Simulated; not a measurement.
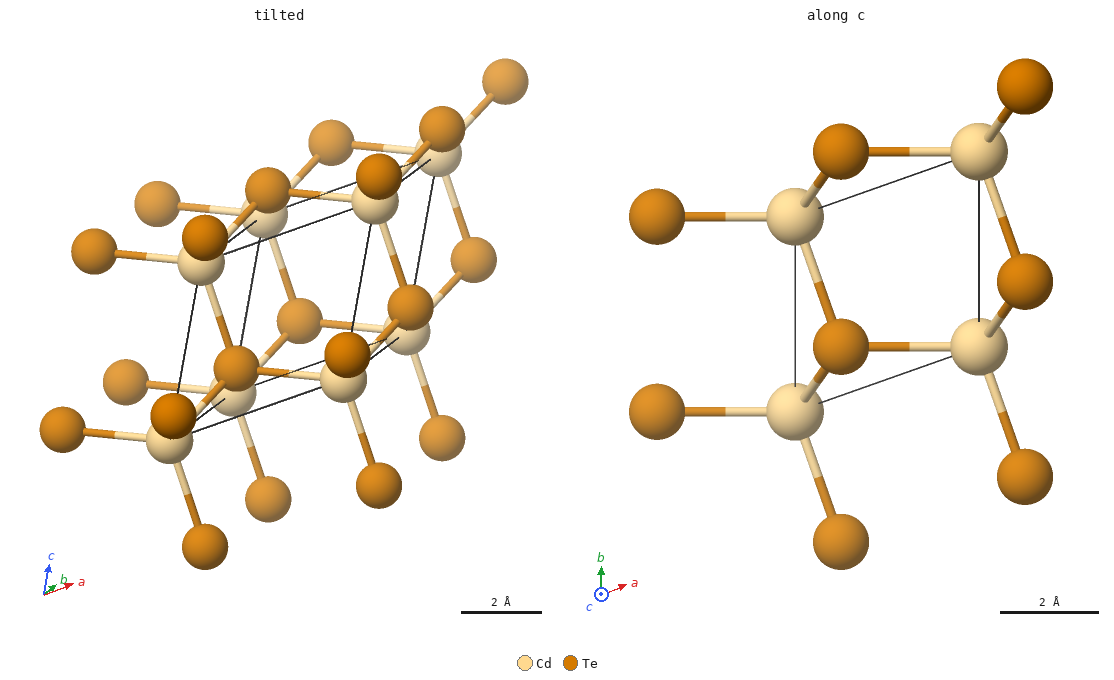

The figure gives a ball-and-stick picture of the atoms, viewed slightly off an axis and along the c axis. The box is the simulation cell; atoms on or close to its faces, edges and corners are drawn wherever they repeat. Some neighbours outside the box are added.

The program read this input:
```yaml
crystal:
  lattice:
    - [0.0, 3.2799012449, 3.2799012449]
    - [3.2799012449, 0.0, 3.2799012449]
    - [3.2799012449, 3.2799012449, 0.0]
  atoms:
    - { symbol: Cd, position: [0.0, 0.0, 0.0] }
    - { symbol: Te, position: [0.25, 0.25, 0.25] }
kpoints:
  mp_grid: { grid: [4, 4, 4] }
hamiltonian:
  xc: r2scan
scf:
  occupations: { method: fixed }
gw:
  n_empty_bands: 265
  ecut_chi: 140
  qp_bands: [v2, c2]
  qp_kpoints: band_edges
  screening: { model: contour_deformation }
```
Run as:
```sh
dft run input.yaml --threads 2 --pin off --max-ram 3686MiB --backend cpu --events-out ev --progress --plain --runs-dir out
```

Method used: unnamed code, G0W0 on r2SCAN, plane waves, PAW. It ran with a cutoff energy of 500 eV, 4×4×4 k-mesh, no spin polarisation.

**Metal or not?**

A semiconductor with a GW gap of 1.55 eV on the k-mesh; by the Kohn–Sham levels that the GW step starts from, with a gap of 1.15 eV, direct.

Provenance: a structure as deposited in the Crystallography Open Database. Earlier steps of the study may have refined or changed the cell and positions. A calculation with the program used it as input.

Cost: the run behind this (2 atoms in its input) took 2.9 min on 2 threads of Intel Xeon at 2.5 GHz (Skylake/Cascade Lake), with a peak memory of 0.91 GiB. The host was shared with other jobs. The program was a development build.
